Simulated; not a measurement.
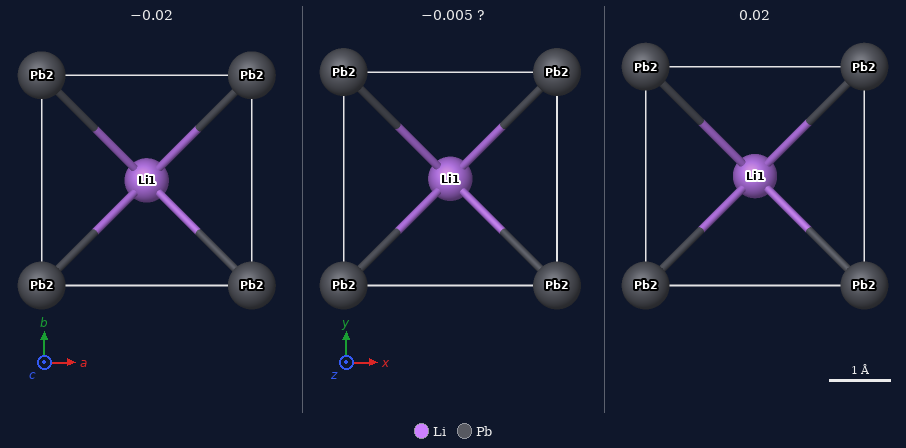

Energy scan for a crystal of LiPb (Pm-3m), in which the cell is strained equally along x and y, with the atoms kept at their fractional coordinates. x, y and z are the Cartesian axes of the input. The picture is a ball-and-stick view of the cell of the calculation, seen along the c axis.

The calculation used DFT r2SCAN, scalar-relativistic, plane waves, PAW. (plane-wave cutoff 500 eV; k-point mesh 14 × 14 × 14; occupations gaussian; smearing width 0.15 eV; no spin polarisation). Energies (free energies at the smearing named) are counted from the cell as listed in its source, which wasn't relaxed.

| strain | E − E(ref) (meV/atom) |
| --- | --- |
| −0.0200 | 8.2 |
| −0.0150 | 5.1 |
| −0.0100 | 2.8 |
| −0.0050 | ? |
| 0.0000 | 0.0 |
| 0.0050 | −0.5 |
| 0.0100 | −0.5 |
| 0.0150 | 0.1 |
| 0.0175 | 0.6 |
| 0.0200 | 1.2 |

Fill in the missing row.

Answer. A straight line between the two neighbours gives 1.4 meV/atom. A cubic through the four nearest rows (−0.0150, −0.0100, 0.0000, 0.0050) gives, with Lagrange weights, (−0.1667)(5.1) + (0.6667)(2.8) + (0.6667)(0.0) + (−0.1667)(−0.5) = 1.1 meV/atom. The calculation gives 1.1 meV/atom, so the cubic is right to the digits shown and the straight line 0.3 meV/atom too high, as the curve bends upwards here.

The whole profile:

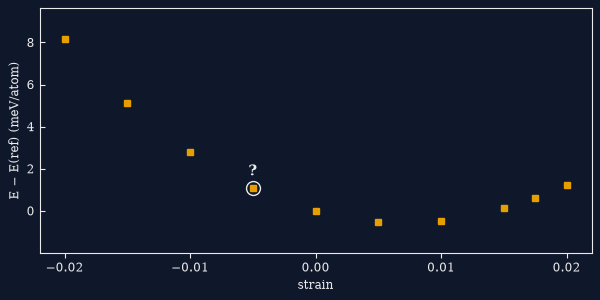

Time and hardware: 10 of the runs behind this (r2SCAN single point; inputs of 2 atoms) took 14 to 37 s of wall time each (median 24 s), on one thread of Arm Neoverse V1. Launch command: `dft run input.yaml --threads 1 --pin off --max-ram 2560MiB --backend cpu --events-out ev --progress --plain --runs-dir out`. The hosts were shared, and the program was a development build.
